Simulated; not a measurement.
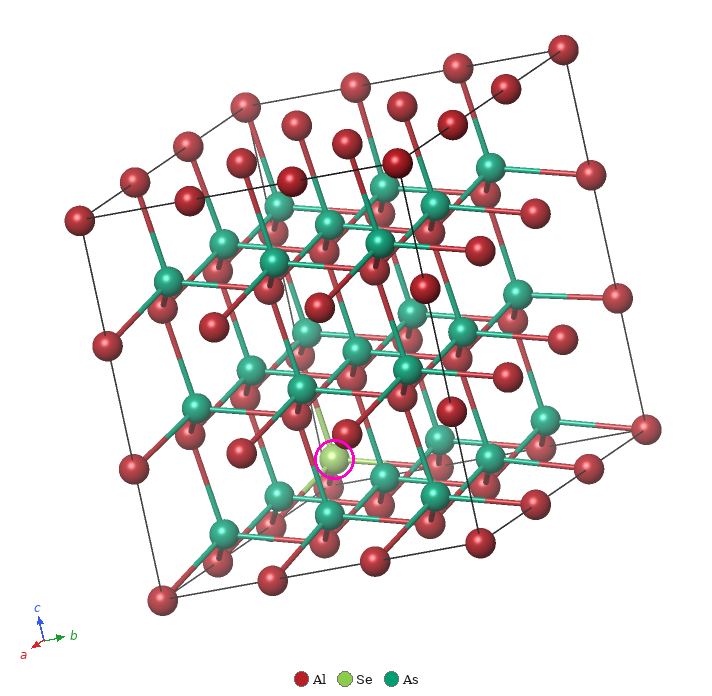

Shown here is a ball-and-stick view of the crystal, taken slightly off an axis. Lines trace the edges of the simulation cell.

Counted as bonded: Al–As up to 3.08 Å, Al–Se up to 3.13 Å (cut-off distances).

The composition is Al$_{27}$As$_{26}$Se.

> To which atoms is each As bonded?

Each As has four Al in a tetrahedral arrangement.

> What sits at the ringed site, and what is around it?

It is the only selenium atom in the cell, bonded to four Al in a tetrahedral arrangement.

> What kind of network do the bonds form?

The bonds build a three-dimensional framework.

Origin of the cell: a structure as deposited in the Crystallography Open Database, repeated into a supercell with a point defect put in. The atoms were relaxed in a fixed cell with the program, DFT, PBE, plane-wave PAW, scalar-relativistic, frozen cores.

Run time: the run behind this (54 atoms in its input) took 2.1 min of wall time on 4 threads of Intel Xeon Platinum 8259CL (Skylake/Cascade Lake), with a peak memory of 7.1 GiB. The host was shared, so the time is rough. The program was a development build.
